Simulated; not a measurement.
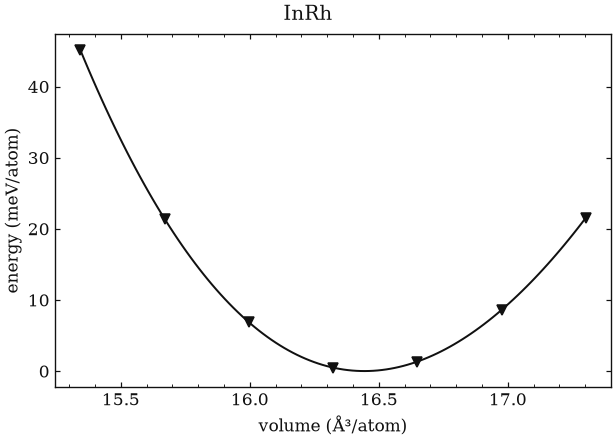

Plotted: energy against volume for InRh, space group Pm-3m (No. 221).

Cell as given: a = 3.196 Å, b = 3.196 Å, c = 3.196 Å, α = 90.00°, β = 90.00°, γ = 90.00°; 2 atoms.

How it was computed, with an electronic-structure code: plane-wave DFT, no spin polarisation; energies at scaled volumes of the given cell, shape and fractions fixed, counted from the fit's minimum, third-order Birch-Murnaghan fit. Level: r2SCAN.

```json
{"setting": "k mesh", "value": "8×8×8"}
{"setting": "occupations", "value": "Fermi–Dirac"}
{"setting": "smearing width", "value": "0.05 eV"}
{"setting": "potentials", "value": "built-in PAW"}
{"setting": "wave cutoff", "value": "500 eV"}
{"setting": "density cutoff", "value": "2000 eV"}
```

This calculation gives: equilibrium volume 16.44 Å³/atom and bulk modulus 171 GPa.

Now the level changes from r2SCAN to LDA. The second calculation uses wave cutoff 420.0 eV. How do these quantities change?

The equilibrium volume falls from 16.44 to 15.78 Å³/atom (−4.0 %) and the bulk modulus rises from 171 to 190 GPa (+11 %).

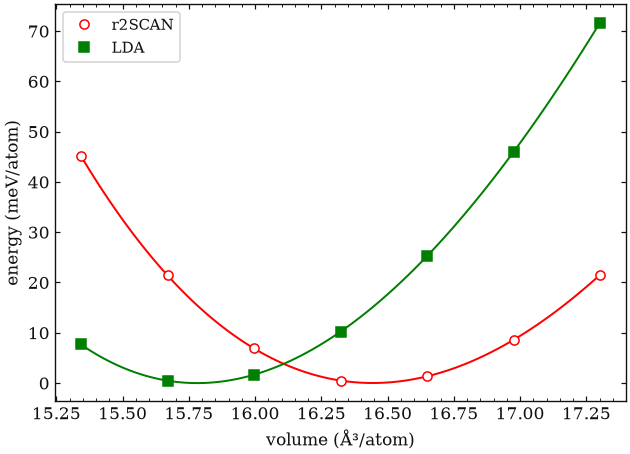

The two results together.

V0 and the bulk modulus come from third-order Birch–Murnaghan fits.

Wall time of the runs with 2 atoms in the input: LDA single point (7 runs), 2.5 to 4.5 s each; r2SCAN single point (7 runs), 5.8 to 7.6 s each; LDA equation of state, 24 s; r2SCAN equation of state, 47 s. They ran on 2 threads of Intel Xeon at 2.5 GHz (Skylake/Cascade Lake). The times give a sense of scale, and aren't a controlled comparison. The hosts were shared with other jobs. The program was a development build.
